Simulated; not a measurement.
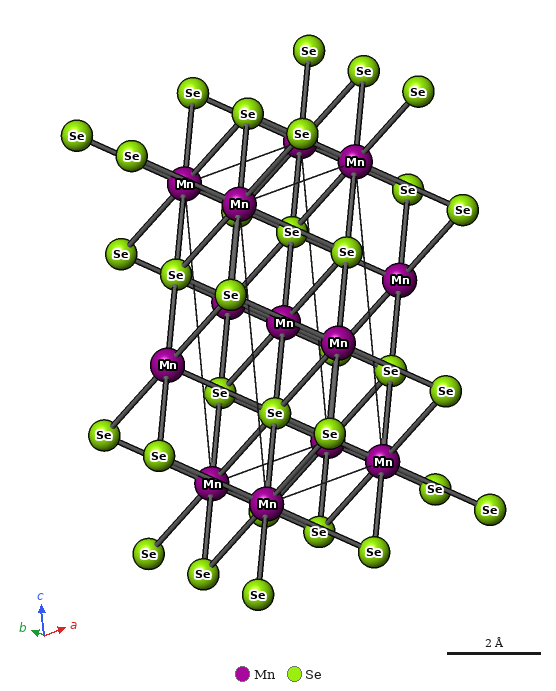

This ball-and-stick model is shown slightly off an axis. The parallelepiped is the unit cell. Outside the box, the atoms bonded to those within are drawn.

MnSe, a = 3.824 Å, b = 3.824 Å, c = 6.592 Å, α = 73.14°, β = 73.14°, γ = 60.00°. Strictly the space group is R-3m (No. 166, within 0.01 Å). It is a distorted form of a face-centred cubic structure, space group Fm-3m (No. 225) within 0.25 Å: rock salt (NaCl type). Its origin is a structure as deposited in the Crystallography Open Database. Earlier steps of the study, as a rule a relaxation of our own, may have changed the cell and positions, so they can lie some per cent off the listed ones. The program was used for an electronic-structure calculation on it.

This one geometry was computed with an electronic-structure code (DFT, plane waves, PAW) at five levels of theory: PBEsol, HSE06, r2SCAN, PBE with spin-orbit coupling and LDA.

Which level gives the highest pressure at this volume, and what does that say about its equilibrium volume?

Answer. Highest: HSE06 (2.5 GPa), which points to the largest equilibrium volume. Lowest, with the smallest volume: LDA (-7.1 GPa). Levels within 0.5 GPa of each other can't be told apart.

How does the band gap change with the level of theory?

Answer. LDA: a gap of 0.41 eV on the k-mesh; PBEsol: a gap of 0.60 eV on the k-mesh; PBE with spin-orbit coupling: a gap of 0.61 eV on the k-mesh; r2SCAN: a gap of 1.54 eV on the k-mesh; HSE06: a gap of 2.32 eV on the k-mesh.

Collect the results in a table.

Answer.
| level | cutoff (eV) | k-mesh of the run's cell | gap (eV) | pressure (GPa) | absolute moment (μB/atom) |
| --- | --- | --- | --- | --- | --- |
| PBEsol | 420 | 10×10×5 | 0.60 | -3.9 | 2.21 |
| HSE06 | 420 | 6×6×6 | 2.32 | 2.5 | 2.35 |
| r2SCAN | 500 | 10×10×5 | 1.54 | 1.0 | 2.30 |
| PBE with spin-orbit coupling | 420 | 10×10×5 | 0.61 | 0.0 | 2.21 |
| LDA | 420 | 10×10×5 | 0.41 | -7.1 | 2.17 |

Gaps are taken on the k-mesh, the band path or extra points of each run.

Wall-clock times with 4 atoms in the input: LDA single point, 5.5 s; PBEsol single point, 6.2 s; r2SCAN single point, 19 s; PBE single point with spin-orbit coupling, 1.7 min; HSE06 single point, 1.9 min. They ran on 4 threads of Arm Neoverse V2. Launch command: `dft run input.yaml --threads 4 --pin off --max-ram 7168MiB --backend cpu --events-out ev --progress --plain --runs-dir out`. Each time covers all that its run computed. The hosts were shared, so the times are rough. The program was a development build.
